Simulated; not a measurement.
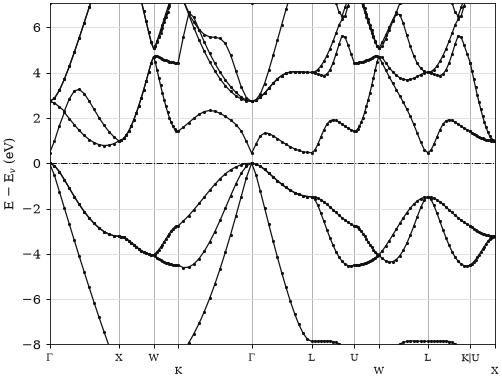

Band structure. Energies are counted from the top of the valence band.

**Which of these calculations gave it?**
A. TaSi2, space group P6_422 (No. 181), 9 atoms in the cell (a = 4.784 Å, c = 6.570 Å (hexagonal axes)); PBE
B. zincblende MnSe, space group F-43m (No. 216), 2 atoms in the primitive cell (cubic a = 5.820 Å); PBEsol
C. diamond-type Ge, space group Fd-3m (No. 227), 2 atoms in the primitive cell (cubic a = 5.658 Å); r2SCAN
D. hcp Ni, space group P6_3/mmc (No. 194), 2 atoms in the cell (a = 2.448 Å, c = 4.073 Å (hexagonal axes)); r2SCAN

C. The bands leave a gap. The gap along this path is 0.44 eV and direct: both edges lie at Γ. At L the lowest conduction band lies only 0.02 eV higher. Three bands meet at the valence-band top at Γ: it is triply degenerate (spin aside). The top valence band spans 4.1 eV and the lowest conduction band 4.3 eV. A face-centred cubic lattice: the path Γ–X–W–K–Γ–L–U–W–L–K|U–X runs through the special points of its Brillouin zone.

Method: r2SCAN, built-in PAW, no spin polarisation, no spin-orbit coupling, 8×8×8 k mesh, 500 eV cutoff, Fermi-Dirac smearing of 0.05 eV.

Spin-orbit coupling is left out, which matters for Ge. The PAW data sets were made with another functional. Measured Ge has an indirect gap, with the conduction bottom at L. LDA, GGA and most meta-GGA functionals understate gaps.

Wall times: PBE band structure (9 atoms), 16 s on 4 threads; PBEsol band structure (2 atoms), 22 s on one thread; r2SCAN band structure (2 runs, 2 atoms), 3.9 to 45 s each on 2 threads. They ran on various Arm Neoverse and Intel Xeon processors. Each time covers all that its run computed. The hosts were shared with other jobs. The program was a development build.
